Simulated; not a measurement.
# SrMg₂Sb₂: an internal coordinate against the cell, part 2 of 2

Aim: map the energy of SrMg2Sb2 (P-3m1, No. 164; 5 atoms in the cell) over two coordinates, and find its wells, ridges and stiffness.

DFT PBE, scalar-relativistic, plane waves, PAW.

## (7) Grid point (0.250 Å, 27.88 Å³)

File input.yaml:

```yaml
crystal:
  lattice:
    - [4.5941459606, 0.0, 0.0]
    - [-2.2970729803, 3.9786471105, 0.0]
    - [0.0, 0.0, 7.6253582173]
  atoms:
    - { symbol: Sr, position: [0.0, 0.0, 0.0] }
    - { symbol: Mg, position: [0.3333333333, 0.6666666667, 0.6275168591] }
    - { symbol: Mg, position: [0.6666666667, 0.3333333333, 0.3724831409] }
    - { symbol: Sb, position: [0.3333333333, 0.6666666667, 0.2879957777] }
    - { symbol: Sb, position: [0.6666666667, 0.3333333333, 0.7120042223] }
basis:
  ecutwfc: 520.0
kpoints:
  mp_grid: { grid: [9, 9, 4] }
hamiltonian:
  xc: pbe
scf:
  occupations: { method: gaussian, width: 0.05 }
output:
  forces: true
  stress: true
  eigenvalues: true
```

Launch:

```bash
$ dft run input.yaml --threads 1 --pin off --max-ram 2048MiB --backend cpu --events-out ev --progress --plain --runs-dir out
```

Standard output, shortened:

```text
[...]
SCF converged after 7 iterations
Free energy (F): -20363.813407 eV
[...]
E sigma→0 (E₀):  -20363.813407 eV
Fermi energy:    8.108750 eV
[...]
--- Forces (eV/Å), atoms counted from 1 ---
  atom   1  Sr    -0.00000000     0.00000000     0.00000000
  atom   2  Mg    -0.00000000     0.00000000     0.90735987
  atom   3  Mg    -0.00000000    -0.00000000    -0.90735987
  atom   4  Sb    -0.00000000     0.00000000    -2.49790515
  atom   5  Sb    -0.00000000    -0.00000000     2.49790515
[...]
--- Stress (GPa, compression-positive) ---
        5.673603      -0.000000       0.000000
        0.000000       5.673603      -0.000000
       -0.000000       0.000000      10.224637
  P = ⅓ Tr σ = 7.1906 GPa (71.906 kbar)
--- Band table (eV; the first three rows and the last of 43) ---
[...]
```

Wall time 6.9 s (1 thread of Intel Xeon 6975P-C (Granite Rapids), shared host); peak memory 0.57 GiB.

That is 165 meV/atom from the zero.

## (8) The run at (0.250 Å, 30.75 Å³)

input.yaml, as its differences from that of step 7:

```diff
@@ -2,5 +2,5 @@
   lattice:
-    - [4.5941459606, 0.0, 0.0]
-    - [-2.2970729803, 3.9786471105, 0.0]
-    - [0.0, 0.0, 7.6253582173]
+    - [4.7466856148, 0.0, 0.0]
+    - [-2.3733428074, 4.1107503262, 0.0]
+    - [0.0, 0.0, 7.8785433612]
   atoms:
```

Launch:

```bash
$ dft run input.yaml --threads 1 --pin off --max-ram 2048MiB --backend cpu --events-out ev --progress --plain --runs-dir out
```

Standard output, shortened:

```text
Warning: RAYON_NUM_THREADS=1 ignored (pool sized by the plan → 1); use --threads N
[...]
Pseudopotentials: kind: paw
Pseudopotential: Sr, paw, valence charge 10, recommended cutoff 420 eV (normal), Sr.paw
Pseudopotential: Mg, paw, valence charge 10, recommended cutoff 420 eV (normal), Mg.paw
Pseudopotential: Sb, paw, valence charge 15, recommended cutoff 420 eV (normal), Sb.paw
Functional definition: PBE
[...]
Crystal: 5 atoms, lattice volume = 153.730 Å³
Basis set: ecut = 520 eV, 4139 PW (Γ), exchange–correlation on 72×72×120 points (8 copies of the dense FFT grid, shifted against one another)
Bands: 36, of which v1, the nominal top of the filled ones, is band 30 counted from 1 (29 counted from 0)
Symmetry: 12 space group operations
Space group: P-3m1 (ITA 164), of the structure as read, at distance tolerance 5.4e-5 Å
k-points: 43 of 324
[...]
SCF iter   1: F=—  HF=-20364.203659 eV  |F-HF|=—  |Δ(HF+E_count)|=         —  Δρ=1.47e-3  dr2=5.82e-3  ethr=1.77e-3  ⟨swp⟩=9.0  Hψ=7965  notcnv=0
[...]
SCF iter   7: F=-20364.202151 eV  HF=-20364.202151 eV  |F-HF|=1.32e-8  |Δ(HF+E_count)|=   2.92e-7  Δρ=5.15e-6  dr2=9.27e-8  ethr=1.67e-10  ⟨swp⟩=7.1  Hψ=8542  notcnv=0
[...]
SCF converged after 7 iterations
Free energy (F): -20364.202151 eV
[...]
E sigma→0 (E₀):  -20364.202151 eV
Fermi energy:    7.131613 eV
[...]
--- Forces (eV/Å), atoms counted from 1 ---
  atom   1  Sr     0.00000000    -0.00000000     0.00000000
  atom   2  Mg    -0.00000000    -0.00000000     0.60742906
  atom   3  Mg     0.00000000     0.00000000    -0.60742906
  atom   4  Sb     0.00000000    -0.00000000    -1.85345160
  atom   5  Sb     0.00000000     0.00000000     1.85345160
[...]
--- Stress (GPa, compression-positive) ---
        0.778005       0.000000       0.000000
        0.000000       0.778005       0.000000
        0.000000       0.000000       4.145141
  P = ⅓ Tr σ = 1.9004 GPa (19.004 kbar)
--- Band table (eV; the first three rows and the last of 43) ---
[...]
```

Wall time 7.8 s (1 thread of Intel Xeon 6975P-C (Granite Rapids), shared host); peak memory 0.61 GiB.

On the map this point reads 87 meV/atom.

## (9) The run at (−0.083 Å, 30.75 Å³)

input.yaml, as its differences from that of step 8:

```diff
@@ -9,4 +9,4 @@
     - { symbol: Mg, position: [0.6666666667, 0.3333333333, 0.3724831409] }
-    - { symbol: Sb, position: [0.3333333333, 0.6666666667, 0.2879957777] }
-    - { symbol: Sb, position: [0.6666666667, 0.3333333333, 0.7120042223] }
+    - { symbol: Sb, position: [0.3333333333, 0.6666666667, 0.2456910033] }
+    - { symbol: Sb, position: [0.6666666667, 0.3333333333, 0.7543089967] }
 basis:
```

Launch:

```bash
$ dft run input.yaml --threads 1 --pin off --max-ram 2048MiB --backend cpu --events-out ev --progress --plain --runs-dir out
```

Standard output, shortened:

```text
[...]
SCF converged after 7 iterations
Free energy (F): -20364.595327 eV
[...]
E sigma→0 (E₀):  -20364.595327 eV
Fermi energy:    7.242511 eV
[...]
--- Forces (eV/Å), atoms counted from 1 ---
  atom   1  Sr    -0.00000000    -0.00000000     0.00000000
  atom   2  Mg     0.00000000    -0.00000000    -0.03396933
  atom   3  Mg     0.00000000     0.00000000     0.03396933
  atom   4  Sb    -0.00000000    -0.00000000     0.50655765
  atom   5  Sb     0.00000000     0.00000000    -0.50655765
[...]
--- Stress (GPa, compression-positive) ---
        0.005405       0.000000       0.000000
        0.000000       0.005405       0.000000
        0.000000       0.000000      -0.831925
  P = ⅓ Tr σ = -0.2737 GPa (-2.737 kbar)
--- Band table (eV; the first three rows and the last of 43) ---
[...]
```

It took 6.9 s on 1 thread of Intel Xeon 6975P-C (Granite Rapids), shared host; peak memory 0.62 GiB.

That is 9 meV/atom from the zero.

## (10) Point (−0.250 Å, 33.62 Å³)

File input.yaml:

```yaml
crystal:
  lattice:
    - [4.8900126445, 0.0, 0.0]
    - [-2.4450063222, 4.234875175, 0.0]
    - [0.0, 0.0, 8.1164374014]
  atoms:
    - { symbol: Sr, position: [0.0, 0.0, 0.0] }
    - { symbol: Mg, position: [0.3333333333, 0.6666666667, 0.6275168591] }
    - { symbol: Mg, position: [0.6666666667, 0.3333333333, 0.3724831409] }
    - { symbol: Sb, position: [0.3333333333, 0.6666666667, 0.2245322697] }
    - { symbol: Sb, position: [0.6666666667, 0.3333333333, 0.7754677303] }
basis:
  ecutwfc: 520.0
kpoints:
  mp_grid: { grid: [9, 9, 4] }
hamiltonian:
  xc: pbe
scf:
  occupations: { method: gaussian, width: 0.05 }
output:
  forces: true
  stress: true
  eigenvalues: true
```

Launch:

```bash
$ dft run input.yaml --threads 1 --pin off --max-ram 2048MiB --backend cpu --events-out ev --progress --plain --runs-dir out
```

Standard output, shortened:

```text
[...]
SCF converged after 7 iterations
Free energy (F): -20364.103392 eV
[...]
E sigma→0 (E₀):  -20364.103392 eV
Fermi energy:    6.382123 eV
[...]
--- Forces (eV/Å), atoms counted from 1 ---
  atom   1  Sr     0.00000000     0.00000000     0.00000000
  atom   2  Mg     0.00000000     0.00000000     0.09971823
  atom   3  Mg     0.00000000    -0.00000000    -0.09971823
  atom   4  Sb    -0.00000000     0.00000000     1.31818550
  atom   5  Sb     0.00000000    -0.00000000    -1.31818550
[...]
--- Stress (GPa, compression-positive) ---
       -2.569911       0.000000       0.000000
        0.000000      -2.569911      -0.000000
        0.000000      -0.000000      -4.369627
  P = ⅓ Tr σ = -3.1698 GPa (-31.698 kbar)
--- Band table (eV; the first three rows and the last of 43) ---
[...]
```

Run time: 8.1 s. Hardware: 1 thread of Intel Xeon 6975P-C (Granite Rapids), shared host; peak memory 0.66 GiB.

Energy on the map's scale: 107 meV/atom.

## (11) Energy over the grid

49 points were computed. Energies in meV/atom, from the relaxed crystal:

| volume per atom at fixed shape (Å³) ↓, shift of Sb4 along [0 0 1], its symmetry partners moved alike (measured in the relaxed cell) (Å) → | −0.250 | −0.167 | −0.083 | 0.000 | 0.083 | 0.167 | 0.250 |
| --- | --- | --- | --- | --- | --- | --- | --- |
| 35.05 | 140 | 101 | 74 | 59 | 58 | 72 | 104 |
| 33.62 | 107 | 68 | 41 | 28 | 30 | 48 | 85 |
| 32.18 | 84 | 44 | 18 | 8 | 13 | 36 | 79 |
| 30.75 | 73 | 33 | 9 | 0 | 9 | 37 | 87 |
| 29.31 | 78 | 38 | 15 | 9 | 22 | 57 | 114 |
| 27.88 | 103 | 64 | 42 | 39 | 57 | 98 | 165 |
| 26.44 | 154 | 115 | 95 | 96 | 120 | 169 | 245 |

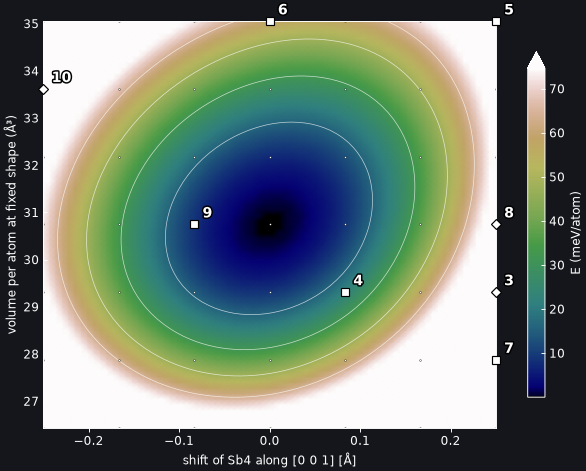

The map; numbers mark the steps of this session that print a point's run. In the figure: a smooth colour map, dots at the grid points, one colour for all values above the top of the scale.

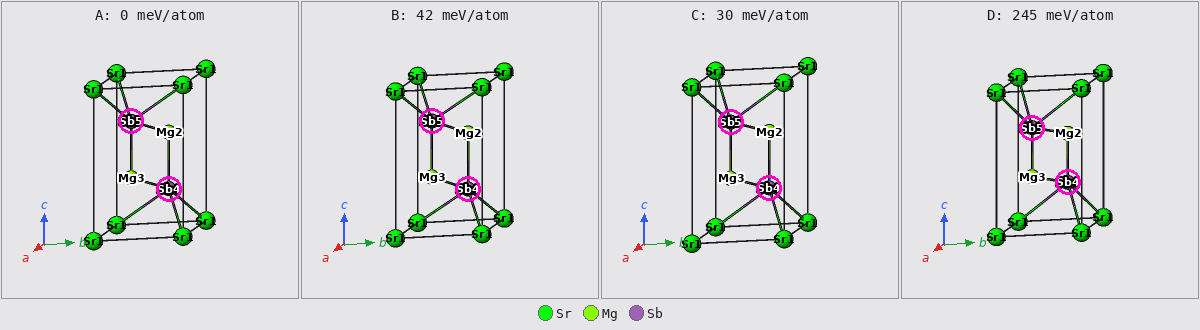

Structures on the grid, at one scale: A at (0.000 Å, 30.75 Å³); B at (−0.083 Å, 27.88 Å³); C at (0.083 Å, 33.62 Å³); D at (0.250 Å, 26.44 Å³). Rings mark the moved atoms.

The pressure (GPa) at each point:

```csv
"volume per atom at fixed shape (Å³) ↓, shift of Sb4 along [0 0 1], its symmetry partners moved alike (measured in the relaxed cell) (Å) →",−0.250,−0.167,−0.083,0.000,0.083,0.167,0.250
35.05,−4.1,−4.2,−4.1,−3.9,−3.6,−3.2,−2.6
33.62,−3.2,−3.2,−3.1,−2.9,−2.6,−2.1,−1.4
32.18,−1.9,−2.0,−1.9,−1.6,−1.2,−0.7,0.0
30.75,−0.4,−0.4,−0.3,0.0,0.5,1.1,1.9
29.31,1.6,1.6,1.8,2.1,2.6,3.3,4.2
27.88,4.1,4.2,4.4,4.7,5.3,6.1,7.2
26.44,7.4,7.4,7.7,8.1,8.8,9.7,10.9
```

The largest force on an atom (eV/Å) at each point:

```
volume per atom at fixed shape (Å³) ↓, shift of Sb4 along [0 0 1], its symmetry partners moved alike (measured in the relaxed cell) (Å) →  −0.250  −0.167  −0.083  0.000  0.083  0.167  0.250
                                                                                                                                    35.05    1.28    0.96    0.61   0.23   0.18   0.65   1.17
                                                                                                                                    33.62    1.32    0.96    0.58   0.17   0.29   0.79   1.37
                                                                                                                                    32.18    1.36    0.97    0.55   0.09   0.41   0.96   1.59
                                                                                                                                    30.75    1.41    0.97    0.51   0.00   0.55   1.16   1.85
                                                                                                                                    29.31    1.45    0.97    0.45   0.10   0.71   1.39   2.15
                                                                                                                                    27.88    1.49    0.96    0.39   0.23   0.91   1.65   2.50
                                                                                                                                    26.44    1.53    0.94    0.30   0.38   1.13   1.96   2.90
```

## (12) Results

What follows sums up all 2 parts.

| quantity | value |
| --- | --- |
| lowest point | (0.000 Å, 30.75 Å³), 0 meV/atom |
| highest computed point | (0.250 Å, 26.44 Å³), 245 meV/atom above the lowest |
| pressure (GPa) | −4.2 at (−0.167 Å, 35.05 Å³) to 10.9 at (0.250 Å, 26.44 Å³); 0.0 at the lowest point |
| largest force on an atom (eV/Å) | 0.00 at (0.000 Å, 30.75 Å³) to 2.90 at (0.250 Å, 26.44 Å³); 0.00 at the lowest point |
| time for all points | 6.3 min on 1 thread, shared host |

What this shows: The lowest computed point is at (0.000 Å, 30.75 Å³), which is the relaxed crystal itself. The grid shows no other well, apart from its symmetry copies. The highest computed point, (0.250 Å, 26.44 Å³), lies 245 meV/atom above the lowest. Round the minimum the valley is somewhat tilted: raising the first coordinate shifts the best value of volume per atom at fixed shape upwards (coupling k₁₂/√(k₁₁k₂₂) about −0.2). With the other coordinates free, the energies away from the reference would be the same or lower. These runs have no spin-orbit coupling; with Sb it would split and shift bands.
